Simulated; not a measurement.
# AlGaAs2 (R3m): notebook, part 2 of 2

The steps go on from the part before.

## (10) Equation of state, LDA

No new run: the results of the series are fitted here.

What came out:

```yaml
Equilibrium_volume: 22.15 Å³/atom
Bulk_modulus_at_fixed_shape_and_positions: 75 GPa
Pressure_derivative_of_the_bulk_modulus: 4.5
```

Energy against volume, from the lowest point:
```
volume (Å³/atom)  energy (meV/atom)
          21.436               5.40
          21.892               0.35
          22.348               0.00
          22.804               3.83
          23.260              11.40
          23.716              22.31
          24.172              36.20
```

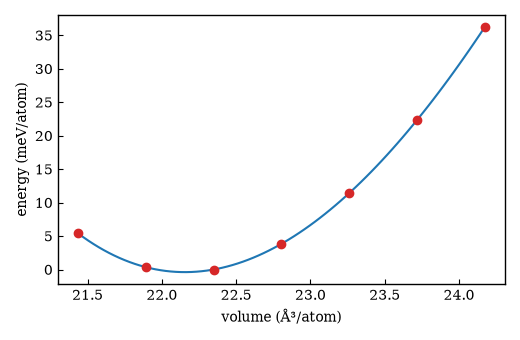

E(V) and its fit.

Caveat: the cell was scaled at fixed shape and fractional positions, which overstates the stiffness of a crystal with free parameters, most of all of layers and chains.

## (11) Band structure, r2SCAN

input.yaml reads:

```yaml
crystal:
  lattice:
    - [2.0056614335, 1.1579691685, 6.5458783057]
    - [-2.0056614335, 1.1579691685, 6.5458783057]
    - [0.0, -2.3159383371, 6.5458783057]
  atoms:
    - { symbol: As, position: [0.37473107, 0.37473107, 0.37473107] }
    - { symbol: As, position: [0.87515576, 0.87515576, 0.87515576] }
    - { symbol: Ga, position: [0.49987105, 0.49987105, 0.49987105] }
    - { symbol: Al, position: [0.00024112, 0.00024112, 0.00024112] }
hamiltonian:
  xc: r2scan
  pseudopotentials: { kind: paw }
kpoints:
  mp_grid: { grid: [8, 8, 8] }
  band_path:
    path:
      - [[0.0, 0.0, 0.0], [0.5, 0.0, 0.0], [0.5, 0.1875291921, -0.1875291921]]
      - [[0.8124708079, 0.5, 0.1875291921], [0.5, 0.5, 0.5], [0.0, 0.0, 0.0], [0.3437645961, 0.0, -0.3437645961]]
      - [[0.6562354039, 0.3437645961, 0.0], [0.5, 0.5, 0.0], [0.6562354039, 0.6562354039, 0.1875291921], [0.5, 0.5, 0.5]]
      - [[0.5, 0.0, 0.0], [0.8124708079, 0.3437645961, 0.3437645961]]
    npoints: 14
scf:
  occupations: { method: fermi_dirac, width: 0.05 }
  n_extra_bands: 10
output:
  forces: true
  stress: true
  eigenvalues: true
  fatbands: false
```

Potentials or basis: built-in PAW.

Command:

```
dft run input.yaml --threads 2 --pin off --max-ram 5632MiB --backend cpu --events-out ev --progress --plain --runs-dir out
```

What it wrote:

```text
Warning: RAYON_NUM_THREADS=2 ignored (pool sized by the plan → 2); use --threads N
basis.fft_grid_basis auto: the FFT boxes are laid along the combinations [[1, 0, -1], [0, 1, -1], [0, 0, 1]] of the cell's own vectors, 4.011, 4.011 and 6.943 Å long. The dense box has 30×30×54 points. Along the cell's own vectors, as sized, it would have 54×54×54, 3.24 times as many. Of the 6 symmetry operations that the crystal satisfies within crystal.symmetry.tolerance (time reversal apart; of a slab, those that keep its plane) the dense box along the cell's own vectors carries 6, and the one as laid loses 4 of those. basis.fft_grid_basis: typed keeps the cell's own vectors: state it where this run's energies or levels are differenced outside the engine with another run's, or held beside a run that keeps those vectors.
scf.n_extra_bands = 10 over 23 filled bands (N_el = 46.0): the run solves 33 bands
Engine: dft, x86_64-unknown-linux-gnu
Pseudopotentials: kind: paw
Pseudopotential: As, paw, valence charge 15, recommended cutoff 500 eV (meta_gga), As.paw
Pseudopotential: Ga, paw, valence charge 13, recommended cutoff 500 eV (meta_gga), Ga.paw
Pseudopotential: Al, paw, valence charge 3, recommended cutoff 500 eV (meta_gga), Al.paw
Functional definition: r2SCAN
  parameter k0 = 0.174
  parameter k1 = 0.065
  parameter a1 = 4.9479
  exchange = r2scan_x(k0 = k0, k1 = k1, a1 = a1)
  correlation = r2scan_c
Crystal: 4 atoms, lattice volume = 91.217 Å³
Basis set: ecut = 500 eV, 2309 PW (Γ), FFT grids on a1−a3, a2−a3, a3, exchange–correlation on 120×120×216 points (64 copies of the dense FFT grid, shifted against one another)
Bands: 33, of which v1, the nominal top of the filled ones, is band 23 counted from 1 (22 counted from 0)
Symmetry: 6 space group operations
Space group: R3m (ITA 160), of the structure as read, at distance tolerance 4.5e-5 Å
k-points: 65 of 512 (time reversal used)
Non-local potential: As, projectors of the file, l = 0: 2, l = 1: 2, l = 2: 3, l = 3: 1
Non-local potential: Ga, projectors of the file, l = 0: 2, l = 1: 2, l = 2: 3, l = 3: 1
Non-local potential: Al, projectors of the file, l = 0: 2, l = 1: 2, l = 2: 1
PAW form: soft (Blöchl's): semilocal exchange-correlation on the pseudo side does not see the compensation charge
PAW frozen core: As, regenerated for the run's functional (the file was generated under x = pbe(κ = 0.804, μ = 0.2195149727645171), c = pbe(β = 0.06672455060314922))
PAW frozen core: Ga, regenerated for the run's functional (the file was generated under x = pbe(κ = 0.804, μ = 0.2195149727645171), c = pbe(β = 0.06672455060314922))
PAW frozen core: Al, regenerated for the run's functional (the file was generated under x = pbe(κ = 0.804, μ = 0.2195149727645171), c = pbe(β = 0.06672455060314922))
PAW one-centre angular grid: As, 590 points (default); XC on 160 Gauss nodes
PAW one-centre angular grid: Ga, 590 points (default); XC on 160 Gauss nodes
PAW one-centre angular grid: Al, 302 points (default); XC on 160 Gauss nodes
Initial density: superposition of atomic densities (neutral atoms: chi_scale 0, normalization atom), corrected by the library's trained network
Initial wavefunctions: pseudopotential atomic-orbital guess
Functional: x = r2scan, c = r2scan; τ floored in thin density (d = 2e-4 eV/Å³)
SCF iter   1: F=—  HF=-14061.959635 eV  |F-HF|=—  |Δ(HF+E_count)|=         —  Δρ=6.15e-3  dr2=2.53e-2  dr2_τ=1.31e-2  ethr=1.77e-3  ⟨swp⟩=6.4  Hψ=9715  notcnv=0  defer=16
preconditioner: auto → Resta (q_TF=auto, 2.434 Å⁻¹)  ε∞=2.7  [insulator: Δε(μ)=1.267 eV  Ē_g=15.383 eV  σ=0.050 eV  W_gap=1.00  n_scr=28 (ndim 8)  ℏωp=19.8 eV  f_vac=0.038  D(μ)=0.00/eV (n_scr^D=0)  ε∞_Penn≈2.7]
SCF iter   2: F=—  HF=-14061.988326 eV  |F-HF|=—  |Δ(HF+E_count)|=   2.87e-2  Δρ=1.97e-3  dr2=4.31e-3  dr2_τ=5.96e-5  ethr=5.51e-5  ⟨swp⟩=2.0  Hψ=4607  notcnv=0  defer=203
SCF iter   3: F=—  HF=-14061.987602 eV  |F-HF|=—  |Δ(HF+E_count)|=   7.24e-4  Δρ=1.49e-3  dr2=1.60e-3  dr2_τ=1.21e-5  ethr=9.38e-6  ⟨swp⟩=2.1  Hψ=2434  notcnv=0  defer=203
SCF iter   4: F=—  HF=-14061.987621 eV  |F-HF|=—  |Δ(HF+E_count)|=   1.90e-5  Δρ=4.24e-4  dr2=2.04e-4  dr2_τ=2.18e-6  ethr=3.47e-6  ⟨swp⟩=2.1  Hψ=2902  notcnv=0  defer=203
SCF iter   5: F=—  HF=-14061.987553 eV  |F-HF|=—  |Δ(HF+E_count)|=   6.78e-5  Δρ=1.29e-4  dr2=1.24e-5  dr2_τ=2.61e-7  ethr=4.44e-7  ⟨swp⟩=2.0  Hψ=3437  notcnv=0  defer=203
SCF iter   6: F=—  HF=-14061.987558 eV  |F-HF|=—  |Δ(HF+E_count)|=   4.34e-6  Δρ=3.86e-5  dr2=2.05e-6  dr2_τ=2.26e-8  ethr=2.70e-8  ⟨swp⟩=2.0  Hψ=2332  notcnv=0  defer=203
SCF iter   7: F=—  HF=-14061.987558 eV  |F-HF|=—  |Δ(HF+E_count)|=   4.39e-7  Δρ=1.06e-5  dr2=1.74e-7  dr2_τ=1.08e-9  ethr=4.45e-9  ⟨swp⟩=2.0  Hψ=2423  notcnv=0  defer=203
SCF iter   8: F=-14061.987558 eV  HF=-14061.987558 eV  |F-HF|=5.77e-10  |Δ(HF+E_count)|=   2.91e-8  Δρ=2.43e-6  dr2=1.02e-8  dr2_τ=1.32e-10  ethr=2.17e-10  ⟨swp⟩=9.4  Hψ=9443  notcnv=0
SCF 1 converged in 8 iterations: F = -14061.987558 eV  dr2 = 1.02e-8
NSCF: frozen V_eff on 130 k-points
SCF converged after 8 iterations
Free energy (F): -14061.987558 eV
Harris-Foulkes:  -14061.987558 eV  (|F-HF|=5.77e-10)
Internal energy: -14061.987558 eV  (E = F + TS)
E sigma→0 (E₀):  -14061.987558 eV
Entropy (-TS):   -0.000000 eV (-0.000 meV/atom)
Fermi energy:    7.670724 eV
--- Per-component energies (eV) ---
  E_band       = -618.733895
  E_kinetic    = 345.276808
  E_local      = -6401.388909  (includes V_loc(G=0)·N_el)
  E_nonlocal   = -902.918545
  E_hartree    = 3288.388195
  E_xc         = -247.727468
  E_vxc        = -259.435270  (∫ρ·V_xc dr)
  E_paw        = -6173.475613  (= ΣΔE_a)
  E_vpaw       = 9.907328  (= ΣTr[D̂ρ^β])
  E_aug_tail   = -0.000051  (compensation charges beyond the density's cutoff)
  E_vtau       = 13.046715  (kinetic-family band-sum trace: ∫τ·v_τ [+ j·A + Jᵃ·Aᵃ] dr)
  E_ewald      = -3966.513982
  E_core_change = -3.627993  (= ΣΔE_core)
  E_smearing   = -0.000000  (= −TS)
  E_closure    = 0.000000  (closes the sum)
  Σ components = -14061.987558   (vs F -14061.987558, Δ=0.00e0)
--- Forces (eV/Å), atoms counted from 1 ---
  atom   1  As    -0.00000000    -0.00000000     0.00713164
  atom   2  As     0.00000000     0.00000000    -0.01310271
  atom   3  Ga     0.00000000     0.00000000    -0.01409083
  atom   4  Al     0.00000000    -0.00000000     0.02004928
  max |Σ_I F_I| component: 1.26e-5 eV/Å
--- Stress (GPa, compression-positive) ---
        0.053065       0.000000       0.000000
        0.000000       0.053065      -0.000000
        0.000000      -0.000000       0.100412
  P = ⅓ Tr σ = 0.0688 GPa (0.688 kbar)
--- Band table (eV; the first three rows and the last of 65) ---
  k-point 0: bands = ["-28.5095", "-28.5095", "-28.4867", "-28.4831", "-28.4831", "-28.3446", "-28.3312", "-28.3312", "-28.3125", "-28.3125", "-8.0917", "-8.0376", "-8.0376", "-7.9646", "-7.9646", "-5.7738", "-4.1025", "0.7333", "5.9184", "5.9184", "6.9400", "6.9608", "6.9608", "8.3036", "9.4251", "11.3219", "11.3219", "11.3275", "11.9897", "11.9897", "15.2916", "15.8600", "16.9320"]
  k-point 1: bands = ["-28.5095", "-28.5093", "-28.4866", "-28.4831", "-28.4831", "-28.3445", "-28.3313", "-28.3312", "-28.3125", "-28.3123", "-8.0927", "-8.0421", "-8.0334", "-7.9667", "-7.9642", "-5.6121", "-4.0033", "0.8505", "4.8692", "5.5588", "5.7284", "6.5994", "6.6834", "9.4257", "10.2608", "11.0775", "11.7840", "11.8661", "11.9611", "12.5406", "15.6192", "15.8063", "16.6849"]
  k-point 2: bands = ["-28.5096", "-28.5088", "-28.4863", "-28.4833", "-28.4830", "-28.3441", "-28.3315", "-28.3312", "-28.3125", "-28.3117", "-8.1017", "-8.0456", "-8.0240", "-7.9715", "-7.9624", "-5.1529", "-3.7604", "1.0663", "3.4821", "3.7578", "5.3563", "5.9250", "5.9571", "9.8430", "10.3860", "11.1513", "12.9234", "12.9260", "13.2215", "13.9024", "14.7195", "15.3647", "16.1788"]
  k-point 64: bands = ["-28.5095", "-28.5095", "-28.4867", "-28.4831", "-28.4831", "-28.3446", "-28.3312", "-28.3312", "-28.3125", "-28.3125", "-8.0937", "-8.0376", "-8.0376", "-7.9645", "-7.9645", "-5.2593", "-4.9437", "2.8552", "3.4983", "6.2031", "6.2031", "6.5088", "6.5088", "8.9909", "9.8134", "12.0129", "12.0129", "12.1690", "12.1690", "13.3536", "14.0120", "15.8897", "15.8897"]
```

Wall time 23 s (2 threads of Intel Xeon 6975P-C (Granite Rapids), shared host); peak memory 0.68 GiB.

Results:

```
Free energy             : -14061.9876 eV
Pressure                : 0.1 GPa
Largest force           : 0.020 eV/Å
Band gap on the k mesh  : 1.34 eV, direct
Band gap along the path : 1.34 eV, direct
```

Forces on the atoms (eV/Å):
```
As   0.000  0.000  0.007
As   0.000  0.000 -0.013
Ga   0.000  0.000 -0.014
Al   0.000  0.000  0.020
```

Levels at the corners of the path, in eV from the valence-band top:
```
point  band 19  band 20  band 21  band 22  band 23  band 24  band 25  band 26  band 27  band 28
    Γ    -1.04    -1.04    -0.02     0.00     0.00     1.34     2.46     4.36     4.36     4.37
    L    -5.34    -3.12    -2.93    -1.93    -1.83     2.65     2.83     5.29     5.46     6.58
   B1    -5.45    -3.60    -3.53    -1.98    -1.95     2.75     3.29     5.87     6.19     6.71
    B    -5.45    -3.60    -3.53    -1.98    -1.95     2.75     3.29     5.87     6.19     6.71
    Z    -3.46    -0.76    -0.76    -0.45    -0.45     2.03     2.85     5.05     5.05     5.21
    Γ    -1.04    -1.04    -0.02     0.00     0.00     1.34     2.46     4.36     4.36     4.37
    X    -5.43    -3.82    -3.38    -2.16    -1.87     2.63     4.16     4.75     6.28     7.11
    Q    -5.43    -3.82    -3.38    -2.16    -1.87     2.63     4.16     4.75     6.28     7.11
    F    -5.84    -2.50    -2.49    -1.02    -1.02     1.65     1.82     2.61     5.03     5.06
   P1    -5.68    -2.58    -2.41    -1.67    -1.16     1.90     2.33     2.96     4.87     5.36
    Z    -3.46    -0.76    -0.76    -0.45    -0.45     2.03     2.85     5.05     5.05     5.21
    L    -5.34    -3.12    -2.93    -1.93    -1.83     2.65     2.83     5.29     5.46     6.58
    P    -5.68    -2.58    -2.41    -1.67    -1.16     1.90     2.33     2.96     4.87     5.36
```

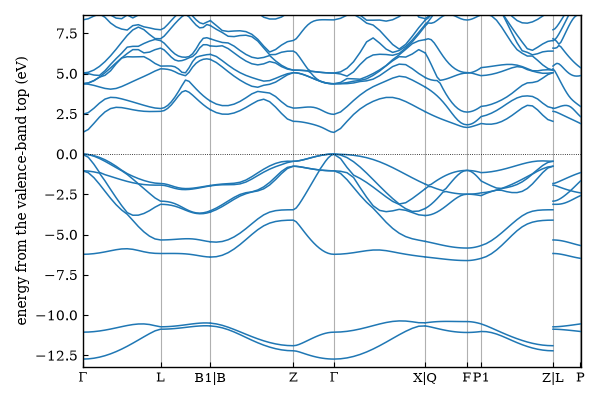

Bands along the path. Deeper bands lie below the picture.

r2SCAN opens gaps a little over a GGA but as a rule still falls short of measured ones.

## (12) Summary

```csv
task,level,cutoff (eV),points for each segment of the path,gap on the mesh (eV),pressure (GPa),largest force (eV/Å)
band structure,LDA,420,14,0.69,-2.0,0.06
equation of state,LDA,420,-,-,-,-
band structure,r2SCAN,500,14,1.34,0.1,0.02
```

Alike in all rows: potentials or basis built-in PAW; no spin polarisation; cell as given; k mesh 8 × 8 × 8; smearing fermi-dirac 0.05 eV.

Caveats: the cell was scaled at fixed shape and fractional positions, which overstates the stiffness of a crystal with free parameters, most of all of layers and chains (some runs).

Total energies depend on the potentials used, so only differences within one code and one set of settings carry meaning.
